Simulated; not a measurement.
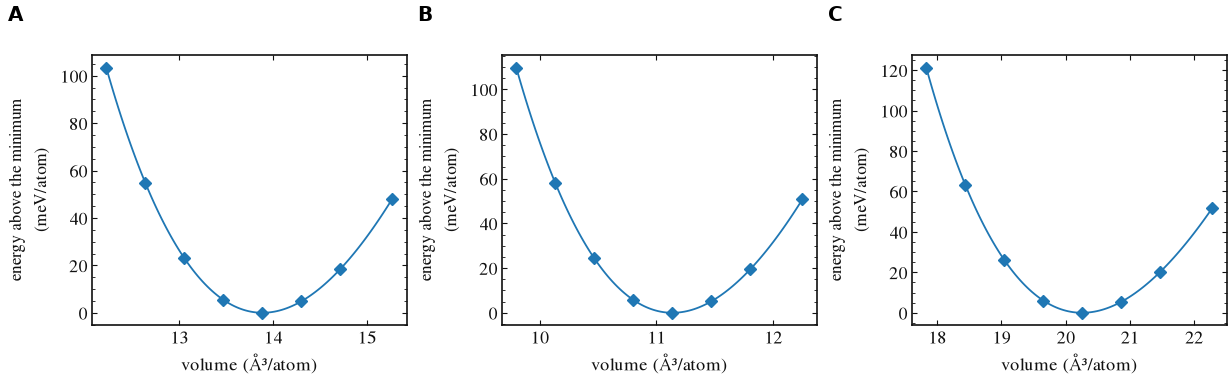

Each panel shows the energy above the minimum against volume for one of these solids: Al₃Ni₂, P-3m1 (No. 164); CaAu₅, F-43m (No. 216); MgNi₃C, Pm-3m (No. 221).

How it was computed, with an electronic-structure code: third-order Birch-Murnaghan fit to density functional energies at scaled volumes of the given relaxed cell, shape and atoms relaxed at each volume; energies count from the fitted minimum; plane waves with PAW datasets, Γ-centred k mesh. Level: PBE, no spin polarisation.

Q: Match the panels to the solids.

A: A is Al₃Ni₂ (energy above the minimum from 0.0 meV/atom to 103.5 meV/atom, V0 13.89 Å³/atom, B0 132 GPa); B is MgNi₃C (energy above the minimum from 0.0 meV/atom to 109.7 meV/atom, V0 11.14 Å³/atom, B0 174 GPa); C is CaAu₅ (energy above the minimum from 0.0 meV/atom to 121.3 meV/atom, V0 20.26 Å³/atom, B0 101 GPa).

For Al₃Ni₂, limits of the calculation: no spin polarisation, a magnetic state may lie lower.

For MgNi₃C, limits of the calculation: no spin polarisation, a magnetic state may lie lower.

Time and hardware: 24 of the runs behind this (inputs of 5 to 6 atoms) took 6.1 s to 2.3 min of wall time each (median 46 s), on one thread of Arm Neoverse V1 or Arm Neoverse V2. The hosts were shared, and the program was a development build.
